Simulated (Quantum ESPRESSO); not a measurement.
## A series of single points on Al$_{2}$O$_{3}$

System: Al$_{2}$O$_{3}$ (5 atoms in the cell).
Method: Kohn-Sham DFT of a periodic cell, PBE, SSSP 1.3 efficiency PBE, no spin polarisation (Quantum ESPRESSO 7.5).

The 7 runs differ only in the geometry, by an even scaling of the cell at fixed fractional positions. The structure derives from a Materials Project entry.

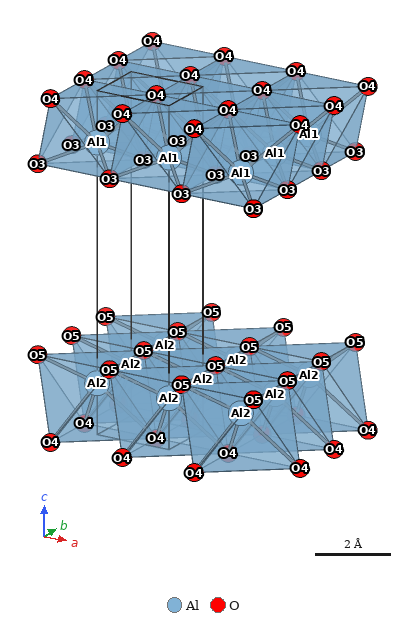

Figure 1. The structure of run 4 (polyhedral view of the cell of the calculation, repeated 2 × 2 × 1, seen slightly off an axis; polyhedra are completed across the faces of the cell; atoms are numbered from 1 in the order of the input). An atom can appear more than once, as a periodic image.

### Input of run 4
```
&CONTROL
  calculation = 'scf'
  prefix = 'pwscf'
  outdir = './tmp'
  pseudo_dir = './pseudo'
  tprnfor = .true.
  tstress = .true.
  disk_io = 'nowf'
/
&SYSTEM
  ibrav = 0
  nat = 5
  ntyp = 2
  ecutwfc = 55
  ecutrho = 440
  nbnd = 19
  occupations = 'smearing'
  smearing = 'fd'
  degauss = 0.00367493
/
&ELECTRONS
  conv_thr = 1d-09
  electron_maxstep = 120
  mixing_beta = 0.5
/
ATOMIC_SPECIES
Al    26.9815 Al.pbe-n-kjpaw_psl.1.0.0.UPF
O     15.9990 O.pbe-n-kjpaw_psl.0.1.UPF
CELL_PARAMETERS angstrom
   2.8843249483    0.0000000000    0.0000000000
  -1.4421624742    2.4978986780    0.0000000000
   0.0000000000    0.0000000000    9.3367544600
ATOMIC_POSITIONS crystal
Al     0.0000000000    0.0000000000    0.8500076700
Al     0.0000000000    0.0000000000    0.1499923300
O      0.3333333333    0.6666666667    0.7776830800
O      0.6666666667    0.3333333333    0.0000000000
O      0.3333333333    0.6666666667    0.2223169200
K_POINTS automatic
11 11 3 0 0 0
```

Command:
```bash
OMP_NUM_THREADS=1 pw.x -in pw.in > pw.out
```

Lattice vectors (Å) and fractional positions of run 4:
```
   2.884325    0.000000    0.000000
  -1.442162    2.497899    0.000000
   0.000000    0.000000    9.336754
Al  0.000000  0.000000  0.850008
Al  0.000000  0.000000  0.149992
O   0.333333  0.666667  0.777683
O   0.666667  0.333333  0.000000
O   0.333333  0.666667  0.222317
```

Run 6 differs from it as follows:
```diff
-   2.8843249483    0.0000000000    0.0000000000
-  -1.4421624742    2.4978986780    0.0000000000
-   0.0000000000    0.0000000000    9.3367544600
+   2.9222809450    0.0000000000    0.0000000000
+  -1.4611404726    2.5307695354    0.0000000000
+   0.0000000000    0.0000000000    9.4596205823
```

### Results, with one run withheld

```tsv
run	volume per atom (Å³)	free energy per atom, from the lowest run given (meV)	pressure (GPa)	gap on the mesh (eV)
1	12.647	27.36	10.57	5.32
2	12.916	12.49	6.86	5.13
3	13.185	3.56	3.50	4.95
4	13.454	0.00	0.47	4.78
5	13.723	1.29	−2.28	4.61
6	13.992	?	?	?
7	14.261	16.64	−7.01	4.28
```

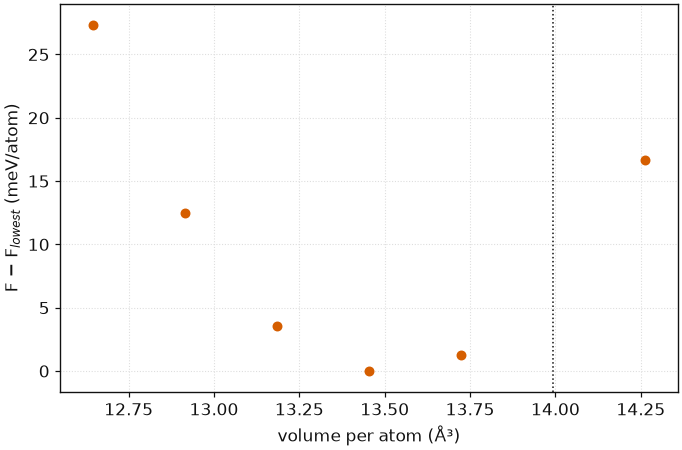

Figure 2. Free energy per atom of the runs given; the dotted line marks run 6.

Estimate the energy of run 6 from the others.

A cubic polynomial in V^(−2/3) (the Birch–Murnaghan form), fitted to the 6 runs given, misses them by under 0.01 meV per atom. With x = V^(−2/3) − 0.17772 Å⁻², it reads F = 0.80211 + 1262.7 x + 4.3376e+05 x² + 34569 x³ (meV per atom). At run 6 it gives 6.98 meV per atom, and the run itself gives 6.98. The slope of the fit gives a pressure −dF/dV of −4.61 GPa there, and the run prints −4.76 GPa. The two needn't agree exactly: the fit is approximate, and the printed stress carries an error of its own. The fit has its minimum at 13.513 Å³ per atom, where V d²F/dV² gives 142 GPa. Cell shape and fractional positions are held, so this is the stiffness under even scaling; the relaxed bulk modulus wasn't computed and can be far lower in a crystal of layers, chains or molecules like this one. The gap on the mesh goes, without turning, from 5.32 eV in run 1 to 4.28 eV in run 7; run 6 has 4.44 eV. These are gaps of this functional on this mesh, which can miss the band edges; they aren't the measured gap.

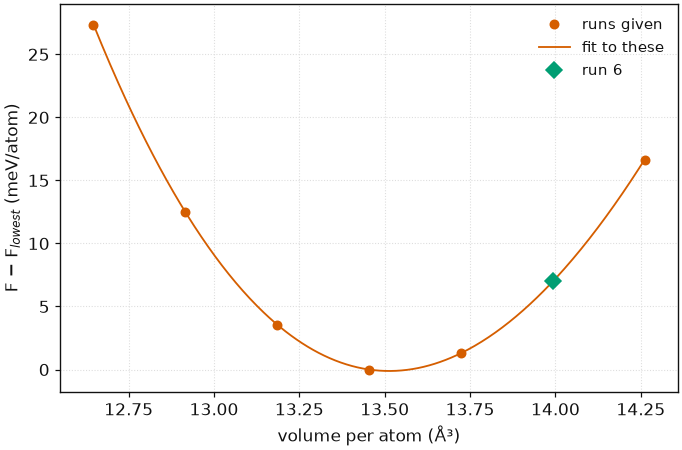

Figure 3. The fit and the withheld run.

### Some lines of the output (run 6)
```
[...]
     total energy              =    -204.23129688 Ry
     total energy              =    -204.56332251 Ry
     total energy              =    -204.58908644 Ry
     total energy              =    -204.59117085 Ry
     total energy              =    -204.59153025 Ry
     total energy              =    -204.59168150 Ry
     total energy              =    -204.59168684 Ry
     total energy              =    -204.59168774 Ry
     total energy              =    -204.59168776 Ry
     the Fermi energy is     3.8791 ev
!    total energy              =    -204.59168776 Ry
     The total energy is F=E-TS. E is the sum of the following terms:
     Computing stress (Cartesian axis) and pressure
          total   stress  (Ry/bohr**3)                   (kbar)     P=      -47.61
```

Run times: 7 timed runs behind this (PBE single point; inputs of 5 atoms) took 46 to 70 s of wall time each (median 51 s), on one thread of Intel Xeon Platinum 8259CL (Skylake/Cascade Lake). The hosts were shared with other jobs.
